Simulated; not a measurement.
**Mo13S24 (cell charge +1, with a compensating background) (cell with a defect): density, localisation and related maps**

```
CELL_PARAMETERS angstrom
3.14947 5.45504 -6.64516
3.14947 -5.45504 -6.64516
-6.29894 0.00000 -6.64516
ATOMIC_POSITIONS crystal
Mo 0.50266 0.49978 0.00066
Mo 0.16689 0.16401 0.66600
Mo 0.33333 0.83857 0.82810
Mo 0.33333 0.33333 0.33333
Mo 0.82810 0.33333 0.83857
Mo 0.49978 0.00066 0.50266
Mo 0.16401 0.66600 0.16689
Mo 0.99349 0.99349 0.99349
Mo 0.67317 0.67317 0.67317
Mo 0.00066 0.50266 0.49978
Mo 0.66600 0.16689 0.16401
Mo 0.83857 0.82810 0.33333
S 0.42980 0.59236 0.75368
S 0.08737 0.25630 0.42096
S 0.25605 0.92066 0.58469
S 0.25630 0.42096 0.08737
S 0.75368 0.42980 0.59236
S 0.42096 0.08737 0.25630
S 0.08617 0.74433 0.91276
S 0.91276 0.08617 0.74433
S 0.59236 0.75368 0.42980
S 0.92066 0.58469 0.25605
S 0.58469 0.25605 0.92066
S 0.74433 0.91276 0.08617
S 0.24571 0.41037 0.57930
S 0.91299 0.07430 0.23687
S 0.08198 0.74600 0.41061
S 0.07430 0.23687 0.91299
S 0.57930 0.24571 0.41037
S 0.23687 0.91299 0.07430
S 0.92234 0.58049 0.75391
S 0.75391 0.92234 0.58049
S 0.41037 0.57930 0.24571
S 0.74600 0.41061 0.08198
S 0.41061 0.08198 0.74600
S 0.58049 0.75391 0.92234
Mo 0.83333 0.83333 0.83333
```

Spin-polarised.

Computed with DFT PBE+D3(BJ), scalar-relativistic, plane waves, PAW.

Core electrons are frozen (PAW), and the valence fields are smoothed inside the atomic spheres.

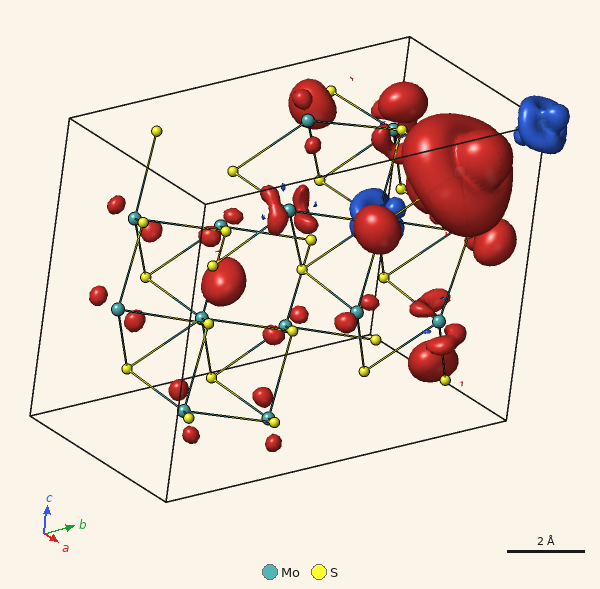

Figure 1. Isosurfaces of the spin density at +0.008 (red) and −0.008 e/Å³ (blue), seen slightly off an axis. Sticks mark near contacts.

> Which atoms carry the moments, and with what signs?

The largest spin moments sit on Mo: +0.5 μB in one cell of 37 atoms: with much of the spin spread outside that site. The cell of the calculation (37 atoms) carries 1.0 μB of net spin moment.

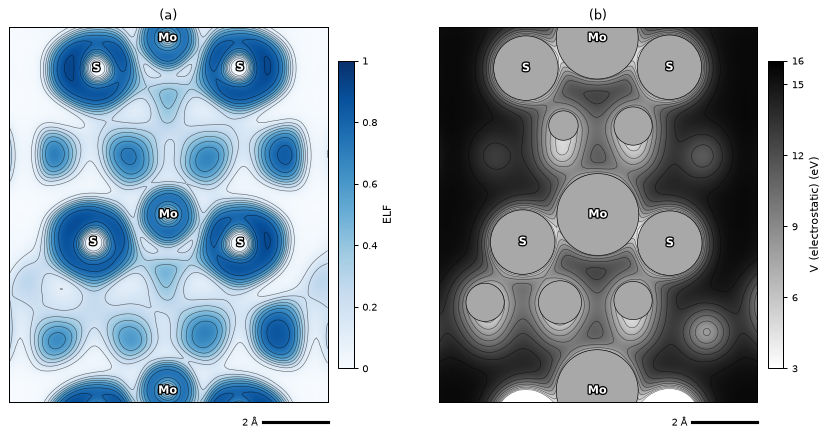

Figure 2. (a) electron localisation function; (b) electrostatic potential (local pseudopotential plus Hartree) felt by an electron on the (110) plane of the calculation cell. Grey discs cover the atomic cores in the potential map.

> Interpret the plot.

- The section cuts through Mo and S sites.
- Mo–S (2.40 Å): the ELF peaks at about 0.85 in the valence shell of S, 0.8 Å from its nucleus, and is about 0.45 at the midpoint.
- Mo–S (2.48 Å): the ELF peaks at about 0.85 in the valence shell of S, 0.8 Å from its nucleus, and is about 0.40 at the midpoint.
- The features right at Mo lie inside the PAW spheres, where the map follows smoothed inner orbitals and isn't to be read closely.
- Outside the cores the potential energy rises away from the atoms and is highest about 2.2 Å from the nearest atoms; its zero is arbitrary.

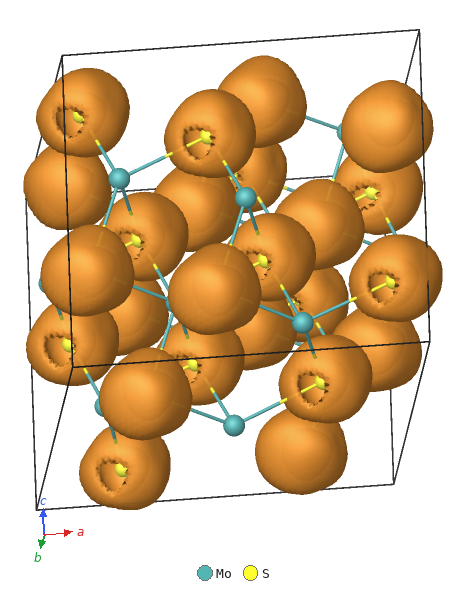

Figure 3. Isosurface of the ELF at 0.75 (orange), seen at an oblique angle. Core shells and regions of very low density are left out. Sticks mark near contacts.

> Describe the localisation domains.

The ELF exceeds this value in 24 regions wrapped around S (the valence shell of each), counted in one cell of 37 atoms. Any copies at cell faces, edges or corners count once.


Mo–S (2.38 Å): the ELF peaks at about 0.85 in the valence shell of S, 0.8 Å from its nucleus, and is about 0.45 at the midpoint. Mo–S (2.44 Å): the ELF peaks at about 0.85 in the valence shell of S, 0.8 Å from its nucleus, and is about 0.45 at the midpoint.

Run time: the PBE+D3(BJ) relaxation behind this (37 atoms in its input) needed 44 s (wall time) on 4 threads of Intel Xeon Platinum 8488C (Sapphire Rapids), with a peak memory of 2.8 GiB. Launch command: `dft run input.yaml --threads 4 --pin off --max-ram 10240MiB --backend cpu --events-out ev --progress --plain --runs-dir out`. The host was shared, so the time is rough. The program was a development build.
